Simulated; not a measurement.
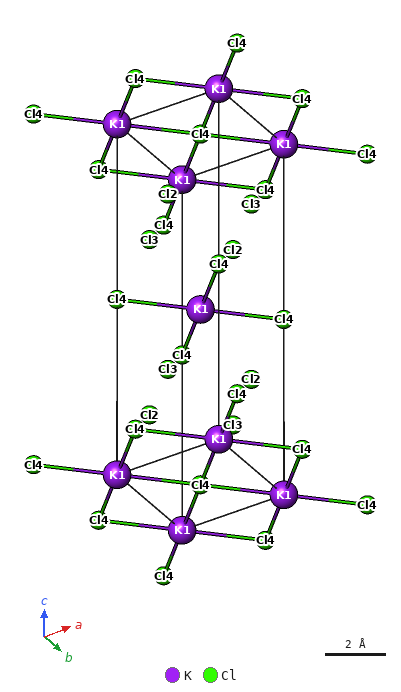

The starting point is a symmetric starting cell of KCl3. The picture is a ball-and-stick view of the conventional cell (2 times the calculation's cell), seen from a free direction. Lengths and directions refer to the drawn axes.

Theory: DFT PBEsol, scalar-relativistic, plane waves, PAW. Set-up: plane-wave cutoff 420 eV; k-point mesh 14 × 14 × 14; occupations gaussian; smearing width 0.1 eV; no spin polarisation.

Change: The cell is strained by +0.7 % along c and −5.3 % across it (volume −9.7 %), the atoms keeping their fractional coordinates. No relaxation follows. The starting cell wasn't computed here and needn't be at equilibrium, so the pressure needn't be due to the change alone.

Input
```yaml
crystal:
  lattice:
    - [-1.9387991427, 1.9387991427, 7.1365008714]
    - [1.9387991427, -1.9387991427, 7.1365008714]
    - [1.9387991427, 1.9387991427, -7.1365008714]
  atoms:
    - { symbol: K, position: [0.0, 0.0, 0.0] }
    - { symbol: Cl, position: [0.75, 0.25, 0.5] }
    - { symbol: Cl, position: [0.25, 0.75, 0.5] }
    - { symbol: Cl, position: [0.5, 0.5, 0.0] }
basis:
  ecutwfc: 420
kpoints:
  mp_grid: { grid: [14, 14, 14] }
hamiltonian:
  xc: pbesol
scf:
  occupations: { method: gaussian, width: 0.1 }
output:
  forces: true
  stress: true
  eigenvalues: true
```

> What is the effect?

Among the bonded contacts that change: Cl–K 2.895 → 2.742 Å. The space group stays I4/mmm (No. 139). The pressure is 1.8 GPa (not all of it need come from the change, since the unchanged cell can be under pressure at this level too). The principal stresses (compression positive) are −0.1 GPa along c and 2.7 GPa across it. All forces vanish by symmetry.

The changed structure in the same view:

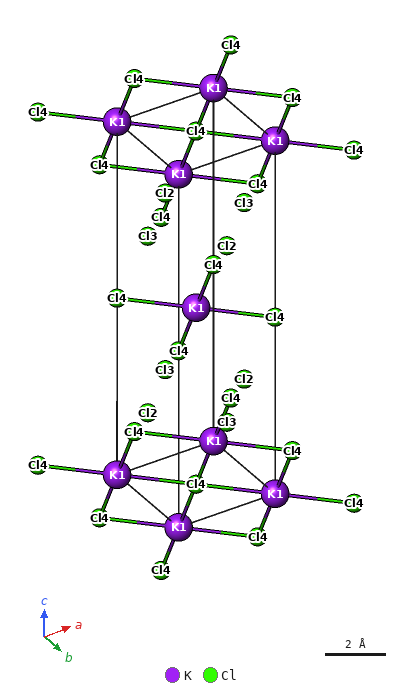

The PBEsol single point behind this (4 atoms in its input) took 25 s (wall time) on one thread (processor not recorded). The program was a development build.
